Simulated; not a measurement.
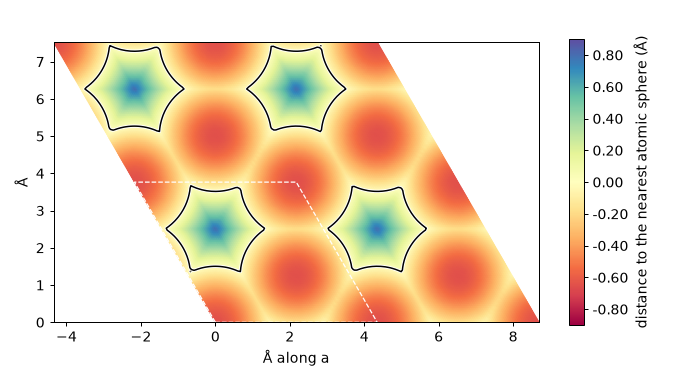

Map of the distance to the nearest atomic sphere in In2Te3 (R-3m), computed on the section z = 0.167 (parallel to a and b; the dashed line is one cell). The black line marks the spheres' surfaces; positive values are empty space; unlabelled circles belong to atoms above or below the section.

Hard-sphere model; Shannon crystal radii (six-coordinate where tabulated): In 0.94 Å, Te 2.07 Å.

The cell is taken from coordinates from a relaxation in a fixed cell with the program, DFT PBE, scalar-relativistic, plane waves, PAW.

```
CELL_PARAMETERS angstrom
4.34820 0.00000 0.00000
-2.17410 3.76565 0.00000
0.00000 0.00000 29.36707
ATOMIC_POSITIONS crystal
In 0.66667 0.33333 0.93301
In 0.66667 0.33333 0.73366
Te 0.33333 0.66667 0.88170
Te 0.00000 0.00000 0.78497
Te 0.00000 0.00000 0.00000
In 0.33333 0.66667 0.26634
In 0.33333 0.66667 0.06699
Te 0.00000 0.00000 0.21503
Te 0.66667 0.33333 0.11830
Te 0.66667 0.33333 0.33333
In 0.00000 0.00000 0.59967
In 0.00000 0.00000 0.40033
Te 0.66667 0.33333 0.54836
Te 0.33333 0.66667 0.45164
Te 0.33333 0.66667 0.66667
```

### Where is the largest hole in this section, and how large is it?

At 0.333, 0.667, 0.167 (fractional), where the distance reaches 0.81 Å; it is enclosed by 6 Te in an octahedral arrangement. It is the largest hole of the crystal.

### How much of the crystal lies outside the spheres?

About 27 % of the cell's volume, and 23 % of this section's area.

### What can pass through?

The largest sphere that fits anywhere has a diameter of 1.63 Å; the largest that can travel through the crystal, about 0.7 Å.

The PBE relaxation behind this (5 atoms in its input) took 39 s of wall time on one thread of AMD EPYC 9R45 (Zen 5). Launch command: `dft run input.yaml --threads 1 --pin off --max-ram 2560MiB --backend cpu --events-out ev --progress --plain --runs-dir out`. The host was shared, so the time is rough. The program was a development build.
